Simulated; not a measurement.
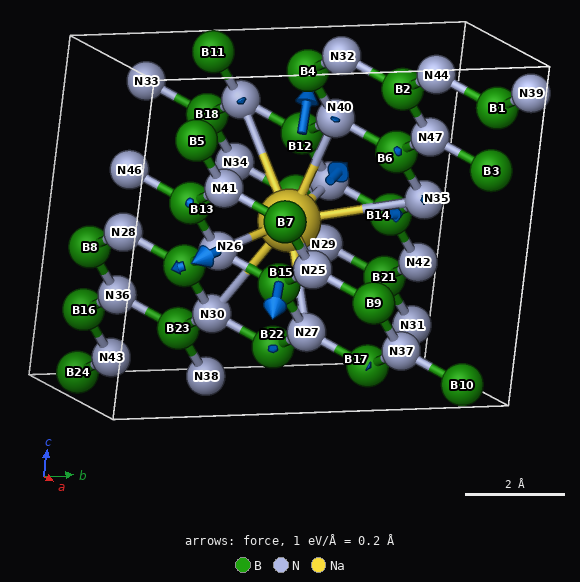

Starting geometry of a defect cell of composition NaB₂₄N₂₄ with the computed forces as blue arrows. The picture is a ball-and-stick view of the cell of the calculation (origin shifted), seen slightly off an axis.

Case: Na interstitial, charge +0, atoms relaxed at the host's cell.

The calculation used DFT PBE+D3(BJ), scalar-relativistic, plane waves, PAW. Settings: plane-wave cutoff 420 eV; k-point mesh 2 × 2 × 2; occupations gaussian; smearing width 0.01 eV; mesh shifted by (0.5, 0.5, 0.5); collinear spin; atoms relaxed in a fixed cell; force threshold 0.025 eV/Å; at most 45 steps.

**Is this structure relaxed? If not, where do the atoms go?**

It isn't relaxed: the largest force vector, on a B atom, is 5.42 eV/Å. The final displacements follow the starting forces only in part (cosine between the two patterns 0.50). Over 9 geometry steps the energy falls by 3.769 eV per cell of the calculation. Largest force component: 4.9 eV/Å at the start, 0.0097 eV/Å at the end. The atom that moves furthest is the Na atom (0.87 Å along [1 1 0]). Largest moves by element: Na 0.87 Å, B 0.52 Å, N 0.32 Å. The cell doesn't change. Near-neighbour distances that change, for instance: B–Na 2.326 → 3.155 Å, N–Na 2.714 → 3.462 Å, N–Na 2.769 → 3.398 Å, N–Na 1.854 → 2.473 Å. Bond angles that change, for instance: N–Na–N 137.1° → 178.6°, N–Na–N 155.3° → 116.5°, N–Na–N 80.8° → 118.8°. The program noted that the starting moments weren't kept. Cost: 7 min on 4 threads of Arm Neoverse V1 (shared host), peak memory 1.7 GiB.

Limits of the set-up: the k-point mesh is coarse for a cell with partly filled bands; the periodic images lie only 7.9 Å apart, so the values are limited by the cell's size.
